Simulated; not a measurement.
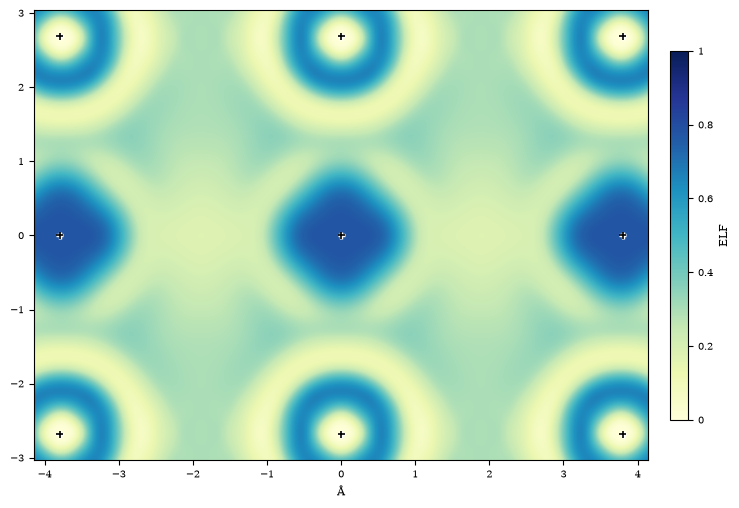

The electron localisation function on a plane through atoms (crosses mark nuclei in the plane).

Computed with Kohn-Sham DFT of a periodic cell, r2SCAN, built-in PAW.

Candidates:
A. TiRh$_{3}$, a = 3.80 Å, b = 3.80 Å, c = 3.80 Å, α = 90.00°, β = 90.00°, γ = 90.00°. Space group Pm-3m; computed pressure about 5 GPa in this cell.
B. YbS, a = 5.56 Å, b = 5.56 Å, c = 5.56 Å, α = 90.00°, β = 90.00°, γ = 90.00°. Space group Fm-3m; no Hubbard U on the f states and no spin–orbit coupling; the program warned that a starting moment wasn't kept; spin-polarised, but the moments vanished.

Which candidate gave the map?

Candidate A: TiRh$_{3}$ on the (110) plane of the conventional cell, which holds Rh and Ti. Ti–Rh (2.68 Å): the ELF is about 0.25 at the midpoint (no localised pair shows between them).

Timing: of two timed runs behind this (r2SCAN single point; inputs of 2 to 4 atoms), the shorter took 1.9 s of wall time and the longer 4.5 s, on 2 threads of Intel Xeon 6975P-C (Granite Rapids). The hosts were shared, and the program was a development build.
